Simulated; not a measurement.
The input:

```
crystal:
  lattice:
    - [3.9657209235, 0.0, 0.0]
    - [0.0, 2.8577190615, 2.87088116]
    - [0.0, -2.8577190615, 2.87088116]
  atoms:
    - { symbol: K, position: [0.5, 0.5118418633, 0.5118418633] }
    - { symbol: Nb, position: [0.0, -0.0026960625, -0.0026960625] }
    - { symbol: O, position: [0.5, 0.0343866206, 0.0343866206] }
    - { symbol: O, position: [0.0, 0.5358234903, 0.0286440883] }
    - { symbol: O, position: [0.0, 0.0286440883, 0.5358234903] }
kpoints:
  mp_grid: { grid: [6, 6, 6] }
  band_path:
    path:
      - [0.0, 0.0, 0.0]
      - [0.0, 0.5, 0.5]
      - [0.0, 0.5022870899, 0.4977129101]
      - [0.0, 0.4977129101, -0.4977129101]
      - [0.5, 0.0, 0.0]
      - [0.5, 0.4977129101, -0.4977129101]
      - [0.5, 0.5022870899, 0.4977129101]
      - [0.5, 0.5, 0.5]
      - [0.0, 0.5, 0.0]
    npoints: 1
hamiltonian:
  xc: lda
scf:
  occupations: { method: fixed }
  n_extra_bands: 5
output:
  forces: true
  stress: true
  eigenvalues: true
```

What will the density of states look like?

There is a gap; over the k points computed it is 2.04 eV (indirect; the smallest direct gap is 2.90 eV). The upper group of valence states starts about 5.1 eV under the valence-band top, with a gap beneath it; it holds about 18 electrons a cell. Within the window shown, the tallest peak of the filled states lies 1.0 eV under the valence-band top, at about 8.2 states per eV and cell.

The cell is at −6 GPa in this functional.

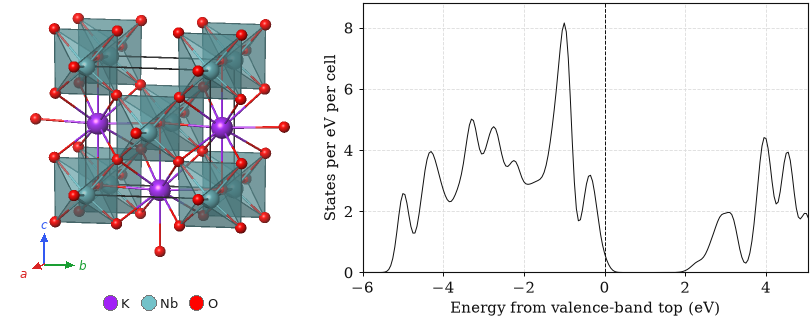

Density of states, beside the structure. Energies are counted from the top of the valence band. The curve is built from the levels of the k mesh with Gaussians 0.3 eV wide, which also blur the band edges.
